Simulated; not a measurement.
# Run report: Ta₂₆ReN₂₇, single-point calculation (part 2 of 2)

Ta₂₆ReN₂₇ (defect cell, 54 atoms in the cell); DFT PBE, scalar-relativistic, plane waves, PAW, spin-polarised; cutoff 420 eV, 3×3×2 k-mesh, Gaussian smearing of 0.05 eV, collinear spins. The structure derives from an entry of the Crystallography Open Database.

### What the program printed, continued
```
  k-point 1 ↑: bands = ["-61.3755", "-49.5595", "-49.5439", "-49.5375", "-49.5371", "-49.5367", "-49.5363", "-49.5219", "-49.5216", "-49.5211", ... 54 levels left out ..., "-16.0077", "-16.0076", "-16.0014", "-16.0011", "-15.9984", "-15.9978", "-15.9862", "-15.9859", "-15.9848", "-15.9842", "-15.9416", "-15.9295", "-15.9112", "-15.8848", "-15.8797", "-15.8583", "-15.8517", "-15.8511", "-15.8128", "-15.7897", "-15.7230", "-15.7228", "-15.7185", "-15.7184", "-15.5888", "-15.5666", "-15.5665", "-15.5593", "-15.5592",
      "-15.5522", "-15.5514", "-15.5513", "-15.5493", "-15.5492", "-15.5347", "-15.5345", "-15.5313", "-15.5194", "-15.5187", "-15.2334", "-15.0777", "-15.0628", "-15.0583", "-15.0408", "1.8734", "1.9582", "3.0117", "3.0132", "3.1182", "3.1465", "3.1469", "3.1637", "3.1672", "3.1843", "3.1851", "3.2237", "3.5118", "3.5139", "3.5210", "3.6551", "3.6589", "3.6821", "3.7178", "3.8281", "3.8298", "3.9052", "3.9053", "3.9678", "3.9689",
      "4.0180", "4.0190", "10.7612", "11.2924", "11.3171", "11.4417", "11.5412", "11.5422", "11.6044", "11.6045", "11.6112", "11.6130", "11.6287", "11.6506", "11.6513", "11.6623", "11.6628", "11.7002", "11.7006", "11.7251", "11.7262", "11.8873", "11.8874", "12.3751", "12.3755", "12.5099", "12.5101", "12.5292", "12.5293", "12.7020", "12.7026", "12.7606", "12.7611", "12.7857", "12.8341", "12.8478", "12.9903", "13.1875", "13.2420", "13.4824",
      "13.5259", "13.6926", "13.6944", "13.7360", "13.7373", "13.7796", "13.7802", "13.7835", "13.7856", "13.8501", "13.8515", "13.8990", "13.9003", "14.0190", "14.0631", "14.0719", "14.1095", "14.3351", "14.4044", "14.4046", "14.4087", "14.5019", "14.6011", "14.6013", "14.7509", "14.7525", "14.8936", "14.9113", "14.9128", "14.9155", "14.9166", "14.9171", "14.9193", "14.9740", "14.9796", "14.9927", "15.2404", "15.2406", "15.3893", "15.6911",
      "15.6922", "15.7773", "15.7808", "16.3788", "16.7968", "16.7973", "16.9290", "17.0464", "17.0473", "17.1111", "17.1123", "17.2716", "17.2748", "17.4246", "17.4582", "17.6147", "17.6160", "17.7326", "17.7347", "17.7588", "17.7610", "17.8272", "17.8289", "18.0096", "18.0690", "18.0708", "18.1040", "18.1056", "18.1302", "18.9701", "19.0662", "20.1588", "20.1613", "20.6937", "20.8006", "20.8407", "20.8712", "20.9111", "20.9119", "21.2362",
      "21.2377", "21.2553", "21.2566", "21.2723", "21.2750", "21.2897", "21.2908", "21.5874", "21.6003", "21.6020", "21.6156"]
  k-point 2 ↑: bands = ["-61.3755", "-49.5608", "-49.5518", "-49.5481", "-49.5350", "-49.5324", "-49.5313", "-49.5236", "-49.5224", "-49.5201", ... 54 levels left out ..., "-16.0018", "-15.9906", "-15.9839", "-15.9720", "-15.9395", "-15.9302", "-15.9122", "-15.9025", "-15.8988", "-15.8723", "-15.8680", "-15.8453", "-15.8363", "-15.8336", "-15.8176", "-15.8113", "-15.8025", "-15.7714", "-15.7628", "-15.7496", "-15.7416", "-15.7313", "-15.7280", "-15.7204", "-15.5947", "-15.5894", "-15.5854", "-15.5739", "-15.5586",
      "-15.5576", "-15.5543", "-15.5477", "-15.5433", "-15.5411", "-15.5372", "-15.5247", "-15.5208", "-15.4017", "-15.3857", "-15.3848", "-15.3669", "-15.2262", "-14.8965", "-14.8805", "1.6493", "2.2443", "2.5655", "2.9601", "3.0508", "3.1344", "3.2289", "3.3009", "3.3128", "3.3200", "3.3534", "3.4955", "3.5216", "3.6491", "3.6598", "3.6714", "3.6841", "3.6957", "3.6989", "3.7038", "3.7097", "3.7187", "3.7265", "3.8853", "3.8931",
      "3.9396", "4.0777", "10.6347", "11.0503", "11.0708", "11.2648", "11.2826", "11.3175", "11.3412", "11.4568", "11.4588", "11.5288", "11.6186", "11.6533", "11.7445", "11.8767", "11.8983", "11.9133", "12.0791", "12.1279", "12.1631", "12.2046", "12.2345", "12.2582", "12.2640", "12.3478", "12.4827", "12.5407", "12.5536", "12.5632", "12.7721", "12.7932", "12.8503", "12.8634", "12.8934", "12.9151", "13.0311", "13.0740", "13.1775", "13.1970",
      "13.3244", "13.3535", "13.4910", "13.5123", "13.7066", "13.7286", "13.7666", "13.8013", "13.8028", "13.8910", "13.8982", "13.9688", "13.9694", "14.0023", "14.0149", "14.0324", "14.1072", "14.1263", "14.3676", "14.4131", "14.5430", "14.5743", "14.6590", "14.7062", "14.7593", "14.8234", "14.9718", "14.9807", "15.0370", "15.0500", "15.0538", "15.0938", "15.1052", "15.2060", "15.2548", "15.3532", "15.3760", "15.4060", "15.4898", "15.5108",
      "15.5949", "15.6067", "15.8233", "15.8959", "15.9890", "16.0849", "16.7593", "16.9683", "16.9725", "17.0836", "17.1355", "17.1519", "17.2886", "17.2936", "17.4448", "17.4631", "17.5471", "17.5490", "17.7428", "17.7461", "17.7570", "17.9566", "17.9785", "18.5198", "18.5660", "18.6879", "18.7145", "18.7650", "19.5602", "19.6377", "19.9744", "20.1772", "20.2575", "20.4538", "20.5458", "20.6660", "20.6749", "20.8041", "20.8318", "20.8620",
      "20.9188", "20.9428", "20.9532", "20.9867", "20.9945", "21.0193", "21.0327", "21.2339", "21.2511", "21.3954", "21.4471"]
  k-point 9 ↓: bands = ["-61.3755", "-49.5560", "-49.5471", "-49.5435", "-49.5403", "-49.5314", "-49.5303", "-49.5279", "-49.5268", "-49.5178", ... 54 levels left out ..., "-15.9887", "-15.9879", "-15.9792", "-15.9763", "-15.9701", "-15.9677", "-15.9633", "-15.9607", "-15.9573", "-15.9542", "-15.9477", "-15.9396", "-15.9242", "-15.8997", "-15.8966", "-15.8855", "-15.8756", "-15.8401", "-15.8225", "-15.8027", "-15.7418", "-15.7303", "-15.7251", "-15.7235", "-15.5859", "-15.5760", "-15.5706", "-15.5695", "-15.5659",
      "-15.5626", "-15.5573", "-15.5545", "-15.5523", "-15.5462", "-15.5388", "-15.5351", "-15.5285", "-15.5226", "-15.5185", "-15.2328", "-15.0772", "-15.0624", "-15.0578", "-15.0404", "2.0707", "2.1590", "2.5727", "2.6674", "2.8668", "2.9692", "3.0901", "3.2003", "3.2199", "3.2862", "3.4089", "3.4097", "3.5241", "3.5770", "3.6355", "3.7205", "3.7284", "3.8048", "3.8141", "3.8259", "3.8279", "3.8576", "3.8700", "3.8998", "3.9492",
      "3.9773", "3.9860", "10.8255", "11.0628", "11.1171", "11.1573", "11.2174", "11.3509", "11.3966", "11.4022", "11.4380", "11.5118", "11.5221", "11.8186", "11.8272", "11.9455", "11.9801", "11.9895", "12.0099", "12.0545", "12.0665", "12.1121", "12.1745", "12.1829", "12.2207", "12.2755", "12.3052", "12.4610", "12.4734", "12.5713", "12.6517", "12.7832", "12.8324", "12.8493", "12.8763", "13.3042", "13.3170", "13.3399", "13.3805", "13.4353",
      "13.4384", "13.5415", "13.6132", "13.6385", "13.6558", "13.6786", "13.6954", "13.7454", "13.8065", "13.8198", "13.8912", "13.9176", "13.9728", "13.9754", "13.9811", "13.9921", "14.0217", "14.0272", "14.0664", "14.1553", "14.2416", "14.3101", "14.6074", "14.6313", "14.6553", "14.7234", "14.7759", "14.8163", "14.8189", "15.0176", "15.1042", "15.2221", "15.2673", "15.3236", "15.3764", "15.3834", "15.4370", "15.4383", "15.5566", "15.6174",
      "15.6449", "15.6697", "15.7730", "16.3880", "16.4997", "16.5460", "16.7834", "16.9168", "16.9922", "17.0268", "17.0770", "17.2265", "17.2568", "17.4276", "17.5097", "17.5943", "17.6398", "17.6974", "17.7408", "17.7600", "17.7988", "17.8169", "17.8982", "17.9805", "18.0428", "18.0622", "18.1076", "18.3588", "18.5798", "19.4468", "19.5946", "20.0004", "20.1070", "20.3821", "20.4638", "20.6052", "20.7554", "20.8149", "20.8190", "20.8264",
      "20.8308", "20.9195", "20.9220", "20.9854", "20.9905", "21.1930", "21.2154", "21.3853", "21.4085", "21.4189", "21.5157"]
--- Löwdin populations: 54 sites ---
  site symbol       q [e]    m [muB]
     0     Re     14.3642     0.0000
     1     Ta     12.3484     0.0000
     2     Ta     12.3481     0.0000
     3     Ta     12.3931    -0.0000
     4     Ta     12.3915     0.0000
     5     Ta     12.3914     0.0000
     6     Ta     12.4093    -0.0000
     7     Ta     12.3861     0.0000
     8     Ta     12.3860     0.0000
     9     Ta     12.1414     0.0000
    10     Ta     12.1458     0.0000
    11     Ta     12.1412     0.0000
    12     Ta     12.1412     0.0000
    13     Ta     12.1457     0.0000
    14     Ta     12.1411     0.0000
    15     Ta     12.1414     0.0000
    16     Ta     12.1455     0.0000
    17     Ta     12.1414     0.0000
    18     Ta     12.1415     0.0000
    19     Ta     12.1455     0.0000
    20     Ta     12.1414     0.0000
    21     Ta     12.1412     0.0000
    22     Ta     12.1457     0.0000
    23     Ta     12.1412     0.0000
    24     Ta     12.1412     0.0000
    25     Ta     12.1459     0.0000
    26     Ta     12.1411     0.0000
    27      N      5.6855     0.0000
    28      N      5.6849    -0.0000
    29      N      5.6849    -0.0000
    30      N      5.6758     0.0000
    31      N      5.6836     0.0000
    32      N      5.6836     0.0000
    33      N      5.6657     0.0000
    34      N      5.6898     0.0000
    35      N      5.6899     0.0000
    36      N      5.6657     0.0000
    37      N      5.6899     0.0000
    38      N      5.6900     0.0000
    39      N      5.6858     0.0000
    40      N      5.6852    -0.0000
    41      N      5.6852    -0.0000
    42      N      5.6757     0.0000
    43      N      5.6835     0.0000
    44      N      5.6836     0.0000
    45      N      5.6858     0.0000
    46      N      5.6851    -0.0000
    47      N      5.6852    -0.0000
    48      N      5.6757     0.0000
    49      N      5.6837     0.0000
    50      N      5.6837     0.0000
    51      N      5.6657     0.0000
    52      N      5.6899     0.0000
    53      N      5.6900     0.0000
  spilling = 0.005286 (of n_electrons = 488.000000)
--- Band densities, each state counted as filled ---
  window                                       electrons  max residual (eV)  cut levels
  e_range: [-0.25, 0.25]             2.555556 + 2.555556             3.0e-6           0
  e_range: [-1.2, 0]                 3.166667 + 3.166667             3.7e-6           0
  e_range: [0, 1.2]                14.500000 + 14.500000             5.3e-6           0
```

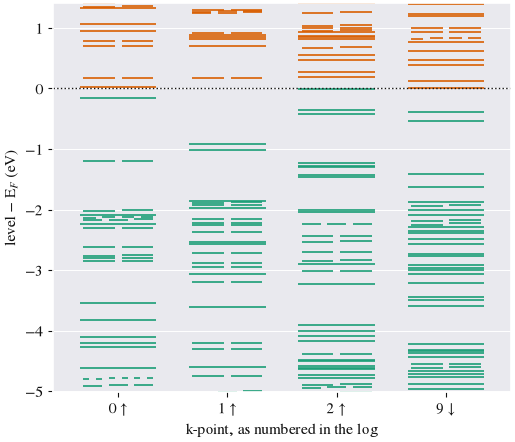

Fig. 1: Kohn–Sham levels near the Fermi level (dotted) at the few k-points that the log prints; levels within 0.02 eV of each other stand side by side. The system is metallic on the full mesh.

This output came from the following input.

### Input
```yaml
crystal:
  lattice:
    - [7.7865, 4.495538, 0.0]
    - [-7.7865, 4.495538, 0.0]
    - [0.0, 0.0, 8.724]
  atoms:
    - { symbol: Re, position: [-0.0002817145, -0.0001336763, -9.74294e-05] }
    - { symbol: Ta, position: [-0.0002330999, -0.0001049572, 0.3353057994] }
    - { symbol: Ta, position: [-0.0001922865, -6.02086e-05, 0.6647116669] }
    - { symbol: Ta, position: [0.3331804149, 0.6666079248, 0.0001642582] }
    - { symbol: Ta, position: [0.3331817151, 0.6665869753, 0.3334245383] }
    - { symbol: Ta, position: [0.3330485328, 0.6664596782, 0.6668205787] }
    - { symbol: Ta, position: [0.6663662547, 0.3332005263, 0.000115168] }
    - { symbol: Ta, position: [0.6665114984, 0.3332015732, 0.3333871981] }
    - { symbol: Ta, position: [0.6665184147, 0.3332198449, 0.6667572216] }
    - { symbol: Ta, position: [0.3330678981, 0.3335061344, 0.1662116418] }
    - { symbol: Ta, position: [0.3329211167, 0.3329680412, 0.5000386356] }
    - { symbol: Ta, position: [0.3330876077, 0.3335215722, 0.8339022106] }
    - { symbol: Ta, position: [0.666243787, -0.000279111, 0.1661915527] }
    - { symbol: Ta, position: [0.6667837134, 5.00651e-05, 0.5000515942] }
    - { symbol: Ta, position: [0.6661780999, -0.0003268437, 0.8339056619] }
    - { symbol: Ta, position: [0.0001466847, 0.6665542295, 0.1662305347] }
    - { symbol: Ta, position: [-0.0002372338, 0.66677551, 0.5000694388] }
    - { symbol: Ta, position: [0.0001084429, 0.6665242371, 0.8338935893] }
    - { symbol: Ta, position: [0.3331202233, 0.9995740608, 0.1662144864] }
    - { symbol: Ta, position: [0.3329315672, 0.9999109653, 0.5000509374] }
    - { symbol: Ta, position: [0.3331382939, 0.9995396108, 0.833872307] }
    - { symbol: Ta, position: [0.6661932911, 0.6665572289, 0.1662213812] }
    - { symbol: Ta, position: [0.6667004297, 0.6666793815, 0.5000648053] }
    - { symbol: Ta, position: [0.6661641594, 0.6665220847, 0.8339069576] }
    - { symbol: Ta, position: [-2.72956e-05, 0.333565493, 0.1662293491] }
    - { symbol: Ta, position: [-0.000399976, 0.3328960028, 0.5000444954] }
    - { symbol: Ta, position: [-4.9899e-05, 0.3335332089, 0.8338913347] }
    - { symbol: "N", position: [0.2022643396, 0.7973722917, 4.87983e-05] }
    - { symbol: "N", position: [0.2014945042, 0.7981659078, 0.3328987424] }
    - { symbol: "N", position: [0.2014482879, 0.7981442176, 0.6671730218] }
    - { symbol: "N", position: [0.5353935917, 0.4642792639, 5.30188e-05] }
    - { symbol: "N", position: [0.5353356356, 0.464371059, 0.3326177641] }
    - { symbol: "N", position: [0.5352784963, 0.4643425578, 0.667498005] }
    - { symbol: "N", position: [0.8712023948, 0.1285463766, 6.13612e-05] }
    - { symbol: "N", position: [0.868999305, 0.1307036272, 0.3323910697] }
    - { symbol: "N", position: [0.8689588268, 0.1306853053, 0.667795685] }
    - { symbol: "N", position: [0.2568638699, 0.1284018778, 3.6214e-05] }
    - { symbol: "N", position: [0.2612759858, 0.130607886, 0.3324747068] }
    - { symbol: "N", position: [0.2613134608, 0.1306200215, 0.6677326539] }
    - { symbol: "N", position: [0.5950378487, 0.7975379485, 6.79011e-05] }
    - { symbol: "N", position: [0.5964595159, 0.7983254869, 0.3327409213] }
    - { symbol: "N", position: [0.5963460829, 0.798229318, 0.66729607] }
    - { symbol: "N", position: [-0.0715443742, 0.4642181285, 6.16444e-05] }
    - { symbol: "N", position: [-0.0711803346, 0.464470058, 0.3326342849] }
    - { symbol: "N", position: [-0.0711728095, 0.464440276, 0.6674656724] }
    - { symbol: "N", position: [0.2021547398, 0.4047590788, 6.7075e-06] }
    - { symbol: "N", position: [0.2013724391, 0.4033379878, 0.3328066974] }
    - { symbol: "N", position: [0.2013016389, 0.4031977875, 0.6673042871] }
    - { symbol: "N", position: [0.5354151161, 0.071113607, 1.92334e-05] }
    - { symbol: "N", position: [0.5352757755, 0.070873491, 0.3326117356] }
    - { symbol: "N", position: [0.5352539702, 0.070848785, 0.667478443] }
    - { symbol: "N", position: [0.8712563628, 0.7427388458, 0.0001185913] }
    - { symbol: "N", position: [0.8690748135, 0.7383845668, 0.3324684296] }
    - { symbol: "N", position: [0.8690480744, 0.7383694979, 0.6677694405] }
magnetization:
  spin_polarized: true
basis:
  ecutwfc: 420
  fft_grid_basis: typed
kpoints:
  mp_grid: { grid: [3, 3, 2] }
hamiltonian:
  xc: pbe
  pseudopotentials: { kind: paw }
scf:
  occupations: { method: gaussian, width: 0.05 }
  n_extra_bands: 20
output:
  forces: true
  stress: false
  eigenvalues: true
  bader: false
  write_density: false
  volumetric_format: npy
  populations: true
  band_densities:
    - { e_range: [-0.25, 0.25] }
    - { e_range: [-1.2, 0.0] }
    - { e_range: [0.0, 1.2] }
  dos:
    e_range: [-30, 8]
    de: 0.02
    method: { smearing: { sigma: 0.03, scheme: gaussian } }
    projected: { site_lists: { "N": ["N"], Re: [Re], Ta: [Ta] } }
checkpoint:
  read: start.run
  write: ck
  compress: false
  write_wavefunctions: false
  write_every: 100000
```

Launch command:
```bash
dft run input.yaml --threads 8 --pin off --max-ram 16384MiB --backend cpu --events-out ev --progress --plain --runs-dir out
```

### Summary

| quantity | value |
| --- | --- |
| outcome | converged |
| electrons treated | 488 |
| free energy | −279534.4184 eV |
| Fermi energy | 19.989 eV |
| gap on the k-point mesh | none (metallic) |
| net moment of the cell | 0.00 μB |
| integrated absolute moment | 0.00 μB |
| largest force (length of the vector) | 0.048 eV/Å |
| hardware | 8 threads of Arm Neoverse V2, 24 GiB of memory available, shared host |
| wall time | 16 min (CPU time 2.2 h) |
| peak memory | 8.2 GiB |

### Notes

Spin–orbit coupling is left out, which matters for Re and Ta.
